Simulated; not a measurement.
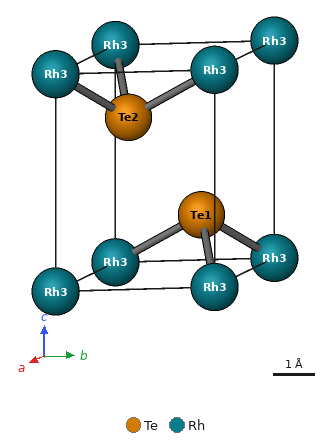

*The input geometry (ball-and-stick view of the cell of the calculation, seen slightly off an axis; atoms are numbered from 1 in the order of the input). An atom can appear more than once, as a periodic image.*

Run report: RhTe2, geometry relaxation (part 1 of 2)

The run: geometry relaxation of RhTe2 (3 atoms in the cell). Method and program: DFT PBE, scalar-relativistic, plane waves, PAW, spin-polarised.

The structure derives from an entry of the Crystallography Open Database. Figures and captions count atoms from 1; the log counts them from 0 in places.

## What the program printed
```
Warning: checkpoint.read: spin seed differs: saved e7ca61defbd6…, current 4d8c0429fa8d…; the loaded state replaces the seed-built initial guess (but the starting_ns of a DFT+U solve that opens without the state's occupation matrices), so the run may converge into the producing seed's basin, or, where the symmetry group that follows from this deck's starting moments and starting_ns does not hold the saved magnetisation, lose that magnetisation at its first build. Where atoms have moved since the state was saved, this difference can also decide whether moments are moved with them. A self-consistent run of this deck without the state starts from its starting moments and, under a DFT+U term, its starting_ns
Engine: dft, x86_64-unknown-linux-gnu
Pseudopotentials: kind: paw
Pseudopotential: Te, paw, valence charge 16, recommended cutoff 420 eV (normal), Te.paw
Pseudopotential: Rh, paw, valence charge 17, recommended cutoff 420 eV (normal), Rh.paw
Functional definition: PBE
  parameter kappa = 0.804
  parameter beta = 0.06672455060314922
  exchange = pbe_x(kappa = kappa, mu = beta*pi^2/3)
  correlation = pbe_c(beta = beta)
Crystal: 3 atoms, lattice volume = 71.995 Å³
Basis set: ecut = 420 eV, 1399 PW (Γ), exchange–correlation on 54×54×80 points (8 copies of the dense FFT grid, shifted against one another)
Bands: 30, of which v1, the nominal top of the filled ones, is band 25 counted from 1 (24 counted from 0)
Symmetry: 12 space group operations
Space group: P-3m1 (ITA 164), of the structure as read, at distance tolerance 4.2e-5 Å
Magnetic group: BNS 164.85 (UNI 1315), of the structure as read, at distance tolerance 4.2e-5 Å
k-points: 72 of 600
Non-local potential: Te, projectors of the file, l = 0: 2, l = 1: 2, l = 2: 2, l = 3: 2
Non-local potential: Rh, projectors of the file, l = 0: 3, l = 1: 2, l = 2: 2, l = 3: 1
PAW form: soft (Blöchl's): semilocal exchange-correlation on the pseudo side does not see the compensation charge
PAW one-centre angular grid: Te, 590 points (default); XC on 64 Gauss nodes
PAW one-centre angular grid: Rh, 590 points (default); XC on 64 Gauss nodes
Initial density: read from a saved state, or passed on in memory by an earlier SCF of this step, an earlier step, the calling program or the single point that the run made first
Stability of the state it starts from, as read at its close in the collinear treatment: not read negative (Ritz values of 1 − χ₀K, real part plus size of imaginary part, from 0.92 to 1.0, by its mixing steps under the symmetry group of the SCF that read it); its run was given moments
Starting moments: Σ|m| = 0.05 μB on 1 of 3 sites; this step starts from the density that it was given
Initial wavefunctions: pseudopotential atomic-orbital guess
Functional: x = pbe(κ = 0.804, μ = 0.2195149727645171), c = pbe(β = 0.06672455060314922)
iter 1 solved again at ethr=1.09e-7 eV; its pass at ethr=3.10e-3 eV (dr2=5.34e-5 eV) is discarded
SCF iter   1: F=—  HF=-20363.917224 eV  |F-HF|=—  |Δ(HF+E_count)|=         —  Δρ=6.62e-7 (↑6.42e-7 ↓6.62e-7)  dr2=1.88e-9  dr2_m=3.68e-13  M=0.000 μB ∫|m|=0.000 μB  β_m=0.30  ethr=1.09e-7  ⟨swp⟩=3.9  Hψ=30071  notcnv=0
eigensolver tolerance schedule: the retry pair's looser diagonalisation over-reported the residual by 28356.04 of it (diagonalisation noise at 252.76 of the residual, at the tolerance the schedule requests for it); recorded, not acted on — ethr = c·dr2/N_el stays at c = 1.0e-1
preconditioner: auto → Kerker (q_TF=auto, 2.559 Å⁻¹)  [metal: Δε(μ)=0.007 eV  Ē_g=8.776 eV  σ=0.050 eV  W_gap=0.08  n_scr=22 (ndim 8)  ℏωp=20.1 eV  f_vac=0.012  D(μ)=2.49/eV (n_scr^D=22)]
spin=Collinear: Kerker preconditioning applied to the charge; magnetization (m = ρ↑ − ρ↓) channel mixes plain (no charge-response kernel on spin).
SCF iter   2: F=-20363.917224 eV  HF=-20363.917224 eV  |F-HF|=3.71e-10  |Δ(HF+E_count)|=   7.57e-8  Δρ=3.83e-7 (↑3.71e-7 ↓3.83e-7)  dr2=7.59e-10  dr2_m=2.19e-13  M=0.000 μB ∫|m|=0.000 μB  ethr=3.84e-12  ⟨swp⟩=7.2  Hψ=18777  notcnv=0
WARN: the starting moments were not kept: the SCF closed with an absolute magnetisation of 4.5e-7 μB, where they sum to 0.05 μB in size (1 site). That is at most 0.1 of that sum. Measured as dr2_m measures the in/out step, that magnetisation stands 3.0e-14 eV from none, at or under the dr2_threshold of 1.0e-7 eV: it is no larger than a step whose dr2_m would equal this threshold. The system may hold no moment; this SCF shows only that its start led to no more than that. This SCF took its magnetisation from a saved state (the deck's checkpoint.read, a session's seed or a resume), or from the single point or search that the run made first, and not from the starting moments. Where the run's atoms have moved since that state, how it is taken is a key of its own (checkpoint.density_extrapolation: follow_atoms, where typed, takes the whole of its magnetisation to them with its atoms, but for some exceptions; the density_extrapolation keyword of a session's seed is the same key). To be rid of a resumed run's state, run its deck in a fresh run directory. To be rid of the state of a single point that the run made first, give starting moments in the input or, where a deck that gives them still makes one, type scf.lower_state_search: off. To try another start, run it without that state.
SCF 1 converged in 2 iterations: F = -20363.917224 eV  dr2 = 7.59e-10
  greatest PAW one-centre occupation: 1.000 electrons in one spin orbital (limit 2), on the Rh atom at site 2 (counted from 0), in its partial waves of l = 0
relax step   1: F+E_penalty+E_count = -20363.91722438 eV  Δ(F+E_penalty+E_count) = +0.000e0 eV  max|allowed force component| = 3.783e-1 eV/Å  Δτ_max = 0.0000 Å  P = +3.641 GPa  Ω = 71.995 Å³  fix = [volume]  reactions: volume +3.641 GPa  (2 SCF iters, dr2 threshold 1.00e-7 eV, accepted)
Basis set: ecut = 420 eV, 1397 PW (Γ), exchange–correlation on 54×54×80 points (8 copies of the dense FFT grid, shifted against one another)
Initial density: handed on by an earlier stage of this run
Initial wavefunctions: those handed on with the density
iter 1 solved again at ethr=2.18e-5 eV; its pass at ethr=3.10e-3 eV (dr2=1.07e-2 eV) is discarded
SCF iter   1: F=—  HF=-20363.866104 eV  |F-HF|=—  |Δ(HF+E_count)|=         —  Δρ=2.80e-3 (↑2.80e-3 ↓2.79e-3)  dr2=1.10e-2  dr2_m=1.56e-7  M=-0.000 μB ∫|m|=0.000 μB  β_m=0.30  ethr=2.18e-5  ⟨swp⟩=2.0  Hψ=24167  notcnv=0
preconditioner: auto → Kerker (q_TF=auto, 2.559 Å⁻¹)  [metal: Δε(μ)=0.038 eV  Ē_g=8.532 eV  σ=0.050 eV  W_gap=0.41  n_scr=22 (ndim 8)  ℏωp=20.1 eV  f_vac=0.006  D(μ)=1.10/eV (n_scr^D=2)]
spin=Collinear: Kerker preconditioning applied to the charge; magnetization (m = ρ↑ − ρ↓) channel mixes plain (no charge-response kernel on spin).
SCF iter   2: F=—  HF=-20363.865829 eV  |F-HF|=—  |Δ(HF+E_count)|=   2.75e-4  Δρ=2.07e-3 (↑2.07e-3 ↓2.06e-3)  dr2=6.51e-3  dr2_m=8.58e-8  M=-0.000 μB ∫|m|=0.000 μB  β_m=0.65  ethr=2.18e-5  ⟨swp⟩=1.0  Hψ=4320  notcnv=0
SCF iter   3: F=—  HF=-20363.865732 eV  |F-HF|=—  |Δ(HF+E_count)|=   9.73e-5  Δρ=5.41e-4 (↑5.41e-4 ↓5.41e-4)  dr2=9.87e-4  dr2_m=4.60e-10  M=-0.000 μB ∫|m|=0.000 μB  β_m=0.60  ethr=1.33e-5  ⟨swp⟩=2.7  Hψ=7235  notcnv=0
SCF iter   4: F=—  HF=-20363.865661 eV  |F-HF|=—  |Δ(HF+E_count)|=   7.08e-5  Δρ=2.14e-4 (↑2.14e-4 ↓2.14e-4)  dr2=1.29e-4  dr2_m=1.01e-10  M=-0.000 μB ∫|m|=0.000 μB  β_m=0.78  ethr=2.02e-6  ⟨swp⟩=2.0  Hψ=4709  notcnv=0
SCF iter   5: F=—  HF=-20363.865674 eV  |F-HF|=—  |Δ(HF+E_count)|=   1.35e-5  Δρ=6.30e-5 (↑6.29e-5 ↓6.30e-5)  dr2=1.59e-5  dr2_m=3.24e-11  M=0.000 μB ∫|m|=0.000 μB  β_m=0.82  ethr=2.63e-7  ⟨swp⟩=2.5  Hψ=6052  notcnv=0
SCF iter   6: F=—  HF=-20363.865678 eV  |F-HF|=—  |Δ(HF+E_count)|=   3.92e-6  Δρ=2.85e-5 (↑2.84e-5 ↓2.85e-5)  dr2=3.88e-6  dr2_m=4.55e-12  M=0.000 μB ∫|m|=0.000 μB  β_m=0.91  ethr=3.25e-8  ⟨swp⟩=2.7  Hψ=7490  notcnv=0
SCF iter   7: F=—  HF=-20363.865680 eV  |F-HF|=—  |Δ(HF+E_count)|=   1.50e-6  Δρ=8.61e-6 (↑8.61e-6 ↓8.61e-6)  dr2=3.55e-7  dr2_m=1.09e-13  M=-0.000 μB ∫|m|=0.000 μB  β_m=0.95  ethr=7.93e-9  ⟨swp⟩=2.0  Hψ=5618  notcnv=0
SCF iter   8: F=-20363.865680 eV  HF=-20363.865680 eV  |F-HF|=6.98e-10  |Δ(HF+E_count)|=   7.38e-8  Δρ=2.55e-6 (↑2.55e-6 ↓2.55e-6)  dr2=3.77e-8  dr2_m=2.71e-14  M=-0.000 μB ∫|m|=0.000 μB  ethr=6.12e-10  ⟨swp⟩=5.2  Hψ=15713  notcnv=0
the starting moments were not kept: the SCF closed with an absolute magnetisation of 1.0e-7 μB, where they sum to 0.05 μB in size (1 site). That is at most 0.1 of that sum. Measured as dr2_m measures the in/out step, that magnetisation stands 1.1e-15 eV from none, at or under the dr2_threshold of 3.0e-7 eV: it is no larger than a step whose dr2_m would equal this threshold.
SCF 2 converged in 8 iterations: F = -20363.865680 eV  dr2 = 3.77e-8
relax step   2: F+E_penalty+E_count = -20363.86567984 eV  Δ(F+E_penalty+E_count) = +5.154e-2 eV  max|allowed force component| = 8.246e-1 eV/Å  Δτ_max = 0.1198 Å  P = -1.097 GPa  Ω = 71.995 Å³  energy of the carried Pulay correction = +7.259e-18 eV  fix = [volume]  (8 SCF iters, dr2 threshold 3.00e-7 eV, rejected (line search))
iter 1 solved again at ethr=1.18e-5 eV; its pass at ethr=3.10e-3 eV (dr2=5.77e-3 eV) is discarded
SCF iter   1: F=—  HF=-20363.934393 eV  |F-HF|=—  |Δ(HF+E_count)|=         —  Δρ=1.94e-3 (↑1.94e-3 ↓1.94e-3)  dr2=5.12e-3  dr2_m=7.48e-9  M=0.000 μB ∫|m|=0.000 μB  β_m=0.30  ethr=1.18e-5  ⟨swp⟩=2.0  Hψ=23897  notcnv=0
preconditioner: auto → Kerker (q_TF=auto, 2.559 Å⁻¹)  [metal: Δε(μ)=0.020 eV  Ē_g=8.691 eV  σ=0.050 eV  W_gap=0.22  n_scr=22 (ndim 8)  ℏωp=20.1 eV  f_vac=0.011  D(μ)=1.52/eV (n_scr^D=8)]
spin=Collinear: Kerker preconditioning applied to the charge; magnetization (m = ρ↑ − ρ↓) channel mixes plain (no charge-response kernel on spin).
SCF iter   2: F=—  HF=-20363.934213 eV  |F-HF|=—  |Δ(HF+E_count)|=   1.80e-4  Δρ=1.43e-3 (↑1.43e-3 ↓1.42e-3)  dr2=3.03e-3  dr2_m=4.12e-9  M=0.000 μB ∫|m|=0.000 μB  β_m=0.65  ethr=1.04e-5  ⟨swp⟩=1.0  Hψ=4320  notcnv=0
SCF iter   3: F=—  HF=-20363.934053 eV  |F-HF|=—  |Δ(HF+E_count)|=   1.60e-4  Δρ=3.96e-4 (↑3.95e-4 ↓3.96e-4)  dr2=5.62e-4  dr2_m=2.90e-11  M=0.000 μB ∫|m|=0.000 μB  β_m=0.59  ethr=6.19e-6  ⟨swp⟩=2.6  Hψ=7104  notcnv=0
SCF iter   4: F=—  HF=-20363.934003 eV  |F-HF|=—  |Δ(HF+E_count)|=   5.01e-5  Δρ=1.47e-4 (↑1.47e-4 ↓1.47e-4)  dr2=6.01e-5  dr2_m=6.91e-12  M=0.000 μB ∫|m|=0.000 μB  β_m=0.79  ethr=1.15e-6  ⟨swp⟩=2.0  Hψ=4646  notcnv=0
SCF iter   5: F=—  HF=-20363.934011 eV  |F-HF|=—  |Δ(HF+E_count)|=   8.24e-6  Δρ=3.86e-5 (↑3.86e-5 ↓3.86e-5)  dr2=6.52e-6  dr2_m=1.50e-12  M=-0.000 μB ∫|m|=0.000 μB  β_m=0.90  ethr=1.23e-7  ⟨swp⟩=2.2  Hψ=5568  notcnv=0
SCF iter   6: F=—  HF=-20363.934011 eV  |F-HF|=—  |Δ(HF+E_count)|=   2.37e-7  Δρ=1.57e-5 (↑1.57e-5 ↓1.57e-5)  dr2=1.53e-6  dr2_m=6.18e-14  M=0.000 μB ∫|m|=0.000 μB  β_m=0.95  ethr=1.33e-8  ⟨swp⟩=2.8  Hψ=7370  notcnv=0
SCF iter   7: F=—  HF=-20363.934012 eV  |F-HF|=—  |Δ(HF+E_count)|=   7.50e-7  Δρ=5.24e-6 (↑5.24e-6 ↓5.24e-6)  dr2=1.49e-7  dr2_m=2.01e-14  M=-0.000 μB ∫|m|=0.000 μB  β_m=0.97  ethr=3.12e-9  ⟨swp⟩=2.0  Hψ=5809  notcnv=0
SCF iter   8: F=—  HF=-20363.934012 eV  |F-HF|=—  |Δ(HF+E_count)|=   2.54e-8  Δρ=1.93e-6 (↑1.93e-6 ↓1.93e-6)  dr2=2.20e-8  dr2_m=1.52e-15  M=-0.000 μB ∫|m|=0.000 μB  β_m=0.99  ethr=3.04e-10  ⟨swp⟩=2.1  Hψ=5707  notcnv=0
SCF iter   9: F=—  HF=-20363.934012 eV  |F-HF|=—  |Δ(HF+E_count)|=   8.51e-9  Δρ=6.96e-7 (↑6.96e-7 ↓6.96e-7)  dr2=1.53e-9  dr2_m=3.95e-16  M=0.000 μB ∫|m|=0.000 μB  β_m=0.99  ethr=4.49e-11  ⟨swp⟩=2.0  Hψ=5760  notcnv=0
SCF iter  10: F=-20363.934012 eV  HF=-20363.934012 eV  |F-HF|=7.64e-11  |Δ(HF+E_count)|=   1.55e-9  Δρ=2.50e-7 (↑2.50e-7 ↓2.49e-7)  dr2=1.12e-10  dr2_m=3.35e-17  M=0.000 μB ∫|m|=0.000 μB  ethr=1.00e-12  ⟨swp⟩=4.8  Hψ=13600  notcnv=0
the starting moments were not kept: the SCF closed with an absolute magnetisation of 2.0e-9 μB, where they sum to 0.05 μB in size (1 site). That is at most 0.1 of that sum. Measured as dr2_m measures the in/out step, that magnetisation stands 4.3e-19 eV from none, at or under the dr2_threshold of 4.8e-10 eV: it is no larger than a step whose dr2_m would equal this threshold.
SCF 3 converged in 10 iterations: F = -20363.934012 eV  dr2 = 1.12e-10
relax step   3: F+E_penalty+E_count = -20363.93401180 eV  Δ(F+E_penalty+E_count) = -1.679e-2 eV  max|allowed force component| = 1.479e-2 eV/Å  Δτ_max = 0.0381 Å  P = +1.724 GPa  Ω = 71.995 Å³  energy of the carried Pulay correction = +7.259e-18 eV  fix = [volume]  reactions: volume +1.724 GPa  (10 SCF iters, accepted)
Basis set: ecut = 420 eV, 1397 PW (Γ), exchange–correlation on 54×54×72 points (8 copies of the dense FFT grid, shifted against one another)
Initial wavefunctions: pseudopotential atomic-orbital guess (no wavefunctions were taken with the density)
iter 1 solved again at ethr=9.55e-8 eV; its pass at ethr=3.10e-3 eV (dr2=4.68e-5 eV) is discarded
SCF iter   1: F=—  HF=-20363.933804 eV  |F-HF|=—  |Δ(HF+E_count)|=         —  Δρ=8.81e-5 (↑8.81e-5 ↓8.81e-5)  dr2=4.99e-7  dr2_m=5.72e-16  M=0.000 μB ∫|m|=0.000 μB  β_m=0.30  ethr=9.55e-8  ⟨swp⟩=3.9  Hψ=30084  notcnv=0
preconditioner: auto → Kerker (q_TF=auto, 2.559 Å⁻¹)  [metal: Δε(μ)=0.017 eV  Ē_g=8.690 eV  σ=0.050 eV  W_gap=0.18  n_scr=22 (ndim 8)  ℏωp=20.1 eV  f_vac=0.011  D(μ)=1.52/eV (n_scr^D=8)]
spin=Collinear: Kerker preconditioning applied to the charge; magnetization (m = ρ↑ − ρ↓) channel mixes plain (no charge-response kernel on spin).
SCF iter   2: F=—  HF=-20363.933903 eV  |F-HF|=—  |Δ(HF+E_count)|=   9.92e-5  Δρ=6.20e-5 (↑6.20e-5 ↓6.20e-5)  dr2=2.44e-7  dr2_m=2.03e-16  M=0.000 μB ∫|m|=0.000 μB  β_m=0.65  ethr=1.02e-9  ⟨swp⟩=2.2  Hψ=7373  notcnv=0
SCF iter   3: F=—  HF=-20363.934000 eV  |F-HF|=—  |Δ(HF+E_count)|=   9.73e-5  Δρ=9.70e-7 (↑9.70e-7 ↓9.69e-7)  dr2=2.95e-10  dr2_m=2.33e-15  M=-0.000 μB ∫|m|=0.000 μB  β_m=0.72  ethr=4.98e-10  ⟨swp⟩=1.1  Hψ=4334  notcnv=0
SCF iter   4: F=-20363.934000 eV  HF=-20363.934000 eV  |F-HF|=1.24e-10  |Δ(HF+E_count)|=   3.68e-7  Δρ=2.71e-7 (↑2.70e-7 ↓2.71e-7)  dr2=7.96e-11  dr2_m=1.47e-16  M=-0.000 μB ∫|m|=0.000 μB  ethr=1.00e-12  ⟨swp⟩=4.1  Hψ=19234  notcnv=0
the starting moments were not kept: the SCF closed with an absolute magnetisation of 8.2e-9 μB, where they sum to 0.05 μB in size (1 site). That is at most 0.1 of that sum. Measured as dr2_m measures the in/out step, that magnetisation stands 5.8e-18 eV from none, at or under the dr2_threshold of 4.8e-10 eV: it is no larger than a step whose dr2_m would equal this threshold.
SCF 4 converged in 4 iterations: F = -20363.934000 eV  dr2 = 7.96e-11
relax step   4: F+E_penalty+E_count = -20363.93400005 eV  Δ(F+E_penalty+E_count) = +1.175e-5 eV  max|allowed force component| = 1.484e-2 eV/Å  Δτ_max = 0.0000 Å  P = +1.724 GPa  Ω = 71.995 Å³  fix = [volume]  reactions: volume +1.724 GPa  stress off target by 1.90e-1 GPa on what of the cell is left free  SCF on the basis re-selected at this cell (its energy is not comparable with the rows above)  (4 SCF iters)
```

The PBE fixed-volume relaxation behind this (3 atoms in its input) took 14 s (wall time) on 4 threads of Intel Xeon Platinum 8375C (Ice Lake), with a peak memory of 0.61 GiB. Launch command: `dft run input.yaml --threads 4 --pin off --max-ram 9216MiB --backend cpu --events-out ev --progress --plain --runs-dir out`. The host was shared, and the program was a development build.
